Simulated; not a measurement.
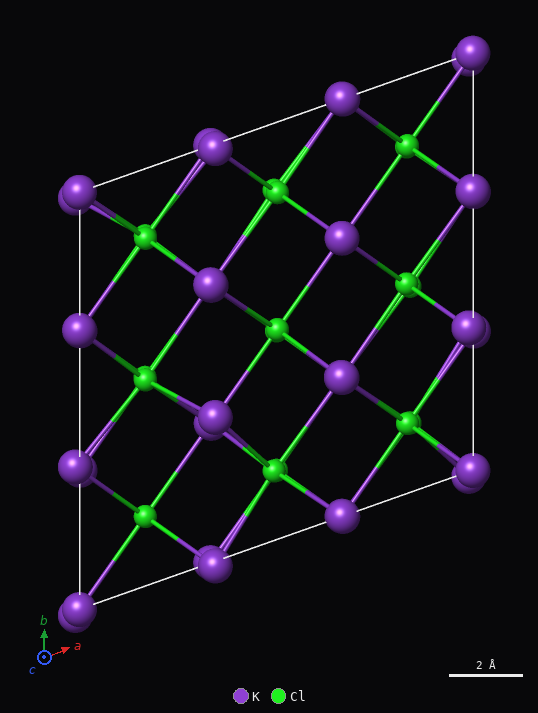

Crystal structure, ball-and-stick style, seen along the c axis. Atoms at the boundary of the simulation cell (the box) are drawn once for each face, edge or corner they touch.

Edges and angles: a = 13.349 Å, b = 13.349 Å, c = 13.349 Å, α = 60.00°, β = 60.00°, γ = 60.00°.

Connected in the drawing: Cl–K up to 3.95 Å (cut-off distances).

The composition is K₂₇Cl₂₆.

Question: What are the crystal system and the lattice centring?

Answer: Face-centred cubic.

Question: Give the coordination environment of Cl.

Answer: Each Cl has six K in an octahedral arrangement at about 3.0 to 3.2 Å.

Question: Describe the connectivity.

Answer: The bonds build a three-dimensional framework.

Provenance: a structure as deposited in the Crystallography Open Database, repeated into a supercell with a point defect put in. The atoms were relaxed in a fixed cell with DFT, PBE, plane-wave PAW, scalar-relativistic.

Time and hardware: the run behind this (53 atoms in its input) took 2.3 min of wall time on 4 threads of Arm Neoverse N1, with a peak memory of 6.2 GiB. The host was shared with other jobs. The program was a development build.
